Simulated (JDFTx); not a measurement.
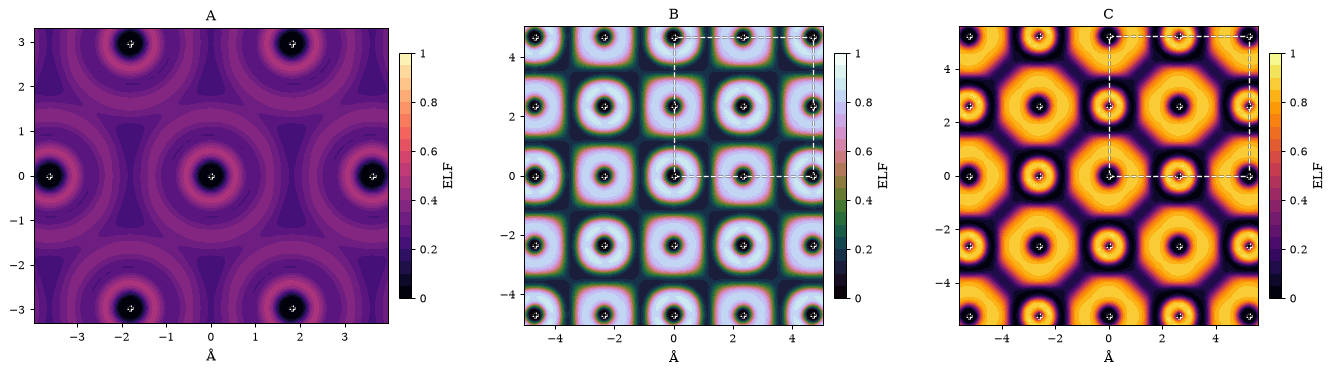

The electron localisation function of 3 systems, each on a plane through atoms (crosses mark nuclei in the plane).

The calculation used JDFTx 1.7.0 (patched build), Kohn-Sham DFT of a periodic cell, PBE, PseudoDojo-SR-PBE-0.5-standard.

System 1: MgS, the (100) plane of the conventional cell. Space group Fm-3m.

```
S Mg
1.0
     5.23776    0.00000    0.00000
     0.00000    5.23776    0.00000
     0.00000    0.00000    5.23776
S Mg
4 4
Direct
  0.50000 0.00000 0.00000
  0.00000 0.50000 0.00000
  0.00000 0.00000 0.50000
  0.50000 0.50000 0.50000
  0.00000 0.00000 0.00000
  0.50000 0.50000 0.00000
  0.50000 0.00000 0.50000
  0.00000 0.50000 0.50000
```

System 2: ZrN, the (010) plane of the conventional cell. Space group Fm-3m; computed pressure about −13 GPa in this cell.

```
Zr N
1.0
     4.69022    0.00000    0.00000
     0.00000    4.69022    0.00000
     0.00000    0.00000    4.69022
Zr N
4 4
Direct
  0.50000 0.00000 0.00000
  0.00000 0.50000 0.00000
  0.00000 0.00000 0.50000
  0.50000 0.50000 0.50000
  0.00000 0.00000 0.00000
  0.50000 0.50000 0.00000
  0.50000 0.00000 0.50000
  0.00000 0.50000 0.50000
```

System 3: Sn, the (101̄) plane of the conventional cell. Space group Immm; a cell that goes back to a database of computed crystals (as listed there, or changed since), not necessarily the ambient phase; computed pressure about −3 GPa in this cell.

```yaml
crystal:
  lattice:
    - [3.52080, 0.00000, 0.00000]
    - [0.00000, 3.62074, 0.00000]
    - [0.00000, 0.00000, 4.76841]
  atoms:
    - { symbol: Sn, position: [0.00000, 0.00000, 0.00000] }
    - { symbol: Sn, position: [0.50000, 0.50000, 0.50000] }
```

Question: Which map belongs to which system?

Answer: Panel A is system 3, Sn: the plane holds Sn. Sn–Sn (3.47 Å): the ELF is about 0.30 at the midpoint. Panel B is system 2, ZrN: the plane holds Zr and N. Zr–N (2.35 Å): the ELF peaks at about 0.80 in the valence shell of N, 0.6 Å from its nucleus, and is about 0.15 at the midpoint (no localised pair shows between them). Panel C is system 1, MgS: the plane holds S and Mg. Mg–S (2.62 Å): the ELF peaks at about 0.85 in the valence shell of S, 0.9 Å from its nucleus, and falls to about 0.05 next to Mg; a closed-shell, largely ionic contact.

Time and hardware: 3 timed runs behind this (PBE equation of state) took 68 s to 2.5 min of wall time each, on one thread of Arm Neoverse V1. Launch command of the longest: `jdftx -c 1 -i Sn.in -o Sn.out`. The hosts were shared with other jobs.
